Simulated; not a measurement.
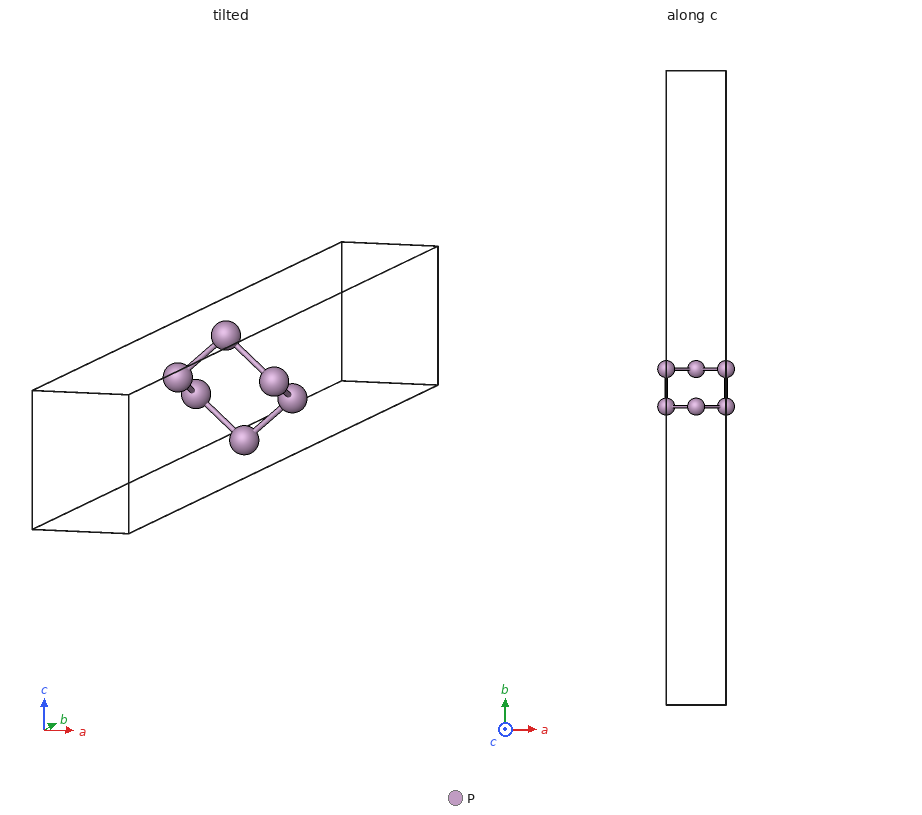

A ball-and-stick picture of a crystal structure, seen slightly off an axis and along the c axis. The simulation cell is outlined; an atom on or near a face, edge or corner is repeated at each equivalent position.

P, space group Pmna (No. 53), a = 3.319 Å, b = 35.194 Å, c = 4.630 Å, α = 90.00°, β = 90.00°, γ = 90.00°. The structure was taken from a structure listed in the Materials Project. The cell was then strained or its atoms displaced on purpose. It was the input of a calculation with the program.

This one geometry was computed with an electronic-structure code (DFT, plane waves, PAW) at three levels of theory: r2SCAN, HSE06 and PBE.

Question: How does the band gap change with the level of theory?

Answer: PBE: a gap of 0.96 eV, indirect, though the smallest direct gap is only 2 meV larger; r2SCAN: a gap of 1.14 eV, indirect, though the smallest direct gap is only 1 meV larger; HSE06: a gap of 1.65 eV, direct.

Question: Collect the results in a table.

Answer:
| level | cutoff (eV) | k-mesh of the run's cell | gap (eV) | pressure (GPa) |
| --- | --- | --- | --- | --- |
| r2SCAN | 500 | 8×2×6 | 1.14 | -0.1 |
| HSE06 | 420 | 6×1×4 | 1.65 | -0.2 |
| PBE | 420 | 8×2×6 | 0.96 | 0.1 |

Gaps are taken on the k-mesh, the band path or extra points of each run.

Wall-clock times with 4 atoms in the input: PBE single point, 4 s; r2SCAN single point, 9.7 s; HSE06 single point, 87 s. They ran on 4 threads of Intel Xeon 6975P-C (Granite Rapids). Launch command: `dft run input.yaml --threads 4 --pin off --max-ram 4608MiB --backend cpu --events-out ev --progress --plain --runs-dir out`. This isn't a like-for-like benchmark. The hosts were shared with other jobs. The program was a development build.
